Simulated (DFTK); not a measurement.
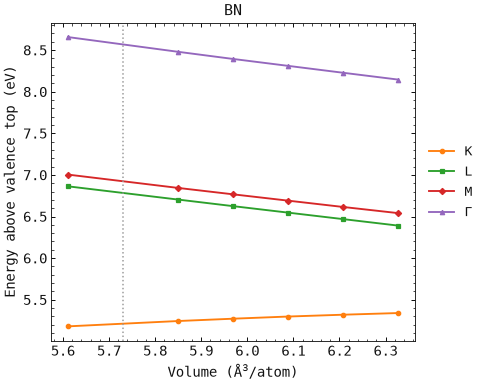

Lowest conduction level at each named k point, counted from the valence-band top at Γ. One run is left out (dotted line).

System: wurtzite BN, space group P6_3mc, 4 atoms in the cell. The cell is scaled at fixed shape and fractional positions. At 5.97 Å³/atom, a = 2.554 Å, c = 4.227 Å (hexagonal axes). DFTK 0.8.2; PBE, dojo.nc.sr.pbe.v0_4_1.standard.upf (PBE), no spin polarisation, no spin-orbit coupling, 12×12×6 k mesh, 1143 eV cutoff.

| volume | K (eV) | L (eV) | M (eV) | Γ (eV) | pressure (GPa) |
| --- | --- | --- | --- | --- | --- |
| 5.61 Å³/atom | 5.18 | 6.86 | 7.00 | 8.66 | 25.3 |
| 5.85 Å³/atom | 5.24 | 6.70 | 6.84 | 8.48 | 7.4 |
| 5.97 Å³/atom | 5.27 | 6.62 | 6.77 | 8.39 | −0.4 |
| 6.09 Å³/atom | 5.30 | 6.55 | 6.69 | 8.31 | −7.4 |
| 6.21 Å³/atom | 5.32 | 6.47 | 6.62 | 8.23 | −13.9 |
| 6.33 Å³/atom | 5.34 | 6.39 | 6.54 | 8.15 | −19.7 |

Fill in the row for 5.73 Å³/atom.

Answer. Fits through the other points against the logarithm of the volume give 5.21 eV at K, 6.78 eV at L, 6.92 eV at M and 8.57 eV at Γ (straight lines). The run itself gives 5.21, 6.78, 6.92 and 8.57 eV, within 0.01 eV of the estimates.

What are the deformation potentials dE/d ln V?

Answer. Straight lines against ln V have slopes of +1.3 eV at K, −3.9 eV at L, −3.9 eV at M and −4.2 eV at Γ.

Which of these conduction levels is lowest, and does that change?

Answer. The lowest is the one at K, over the whole range, so among these points the gap stays indirect.

LDA, GGA and most meta-GGA functionals understate gaps. The usual form of BN is layered hexagonal.

Time and hardware: 7 timed runs behind this (PBE single point; inputs of 4 atoms) took 54 s to 5.6 min of wall time each (median 60 s), on one thread of AMD EPYC 7R43 (Zen 3) or Intel Xeon 6975P-C (Granite Rapids). Launch command: `julia --threads=1 run.jl`. The hosts were shared with other jobs.
